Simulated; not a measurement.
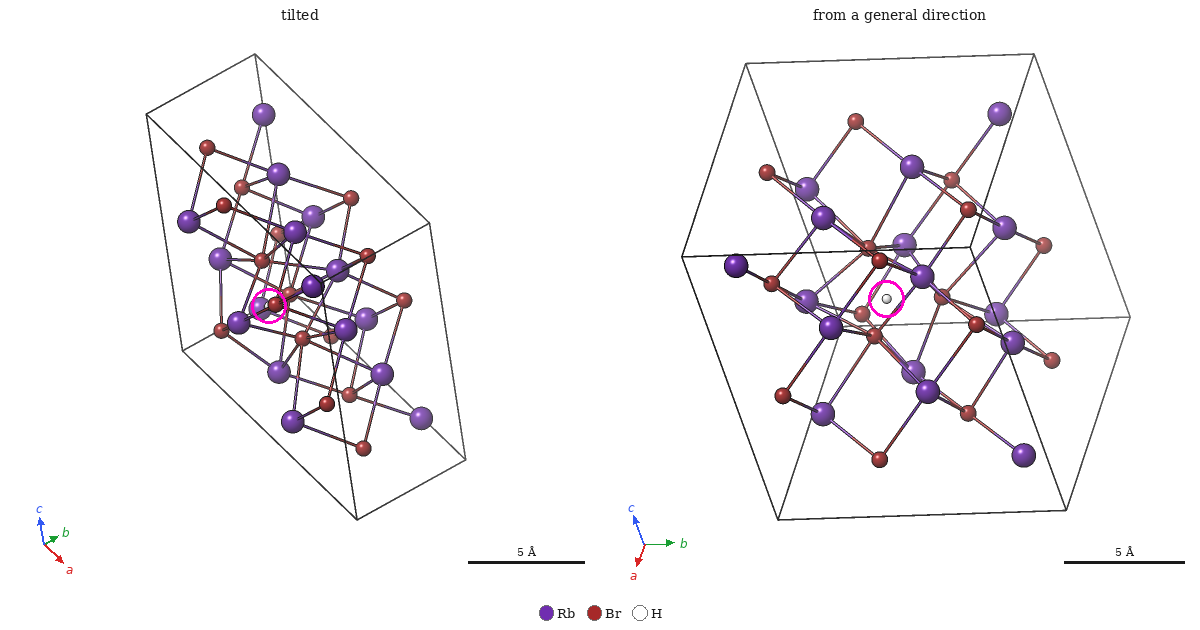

A ball-and-stick rendering, viewed slightly off an axis and from a general direction. Thin lines show the supercell, with boundary atoms drawn in all their periodic places. The host is RbBr, in a cell of 32 sites, and the cell carries a charge of +1. A ring marks the defect's site.

Q: How does this supercell depart from the perfect host?

A: An interstitial hydrogen atom. It has no bonds drawn to it.

The atoms were relaxed in the host's cell with the program, DFT PBE, scalar-relativistic, plane waves, PAW.

Timing: the PBE relaxation behind this (33 atoms in its input) needed 2.2 min of wall time on 4 threads of Arm Neoverse V2, with a peak memory of 2.5 GiB. The machine was shared, so the time is rough. The program was a development build.
